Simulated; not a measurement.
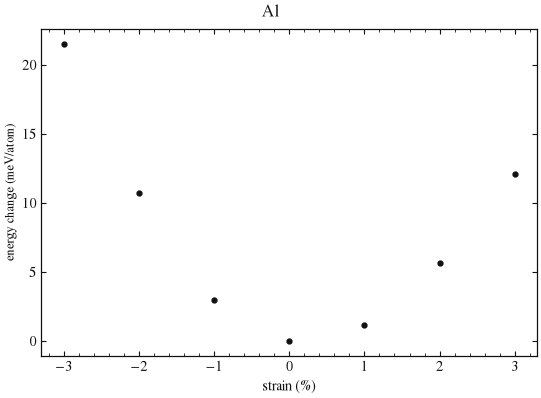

The figure shows the energy change against strain for Al, space group P6_3/mmc (No. 194).

Cell as given: a = 2.790 Å, b = 2.790 Å, c = 4.648 Å, α = 90.00°, β = 90.00°, γ = 120.00°; 2 atoms.

How it was computed, with an electronic-structure code: energy, stress and cell of a relaxed crystal along a series of strains, atoms and what the cell freedom names relaxed within the symmetry; plane waves with PAW datasets, Γ-centred k mesh; energies extrapolated to zero smearing. Level: PBEsol with D3(BJ), no spin polarisation.

```csv
setting,value
wave cutoff,420 eV
k mesh,24×24×12
occupations,Gaussian
smearing width,0.1 eV
strain kind,biaxial in the ab plane
cell freedom,length and tilt of c free
```

Question: Is the given structure stable along this path?

Answer: Yes: the energy rises on both sides of the starting structure, which is therefore a minimum along this path.

Question: Is there a gap?

Answer: No, the levels on the k mesh show a metal at every point.

Caveats: given cell holds a small stress on this mesh.

The computed values:

| strain (%) | energy change (meV/atom) |
| --- | --- |
| −3 | 21.51 |
| −2 | 10.70 |
| −1 | 2.99 |
| 0 | 0.00 |
| 1 | 1.15 |
| 2 | 5.67 |
| 3 | 12.10 |

Wall time of the runs with 2 atoms in the input: PBEsol+D3(BJ) single point, 2.5 s; PBEsol+D3(BJ) cell relaxation (6 runs), 7.6 to 10 s each. They ran on one thread of AMD EPYC 9R45 (Zen 5). The times give a sense of scale, and aren't a controlled comparison. The hosts were shared with other jobs. The program was a development build.
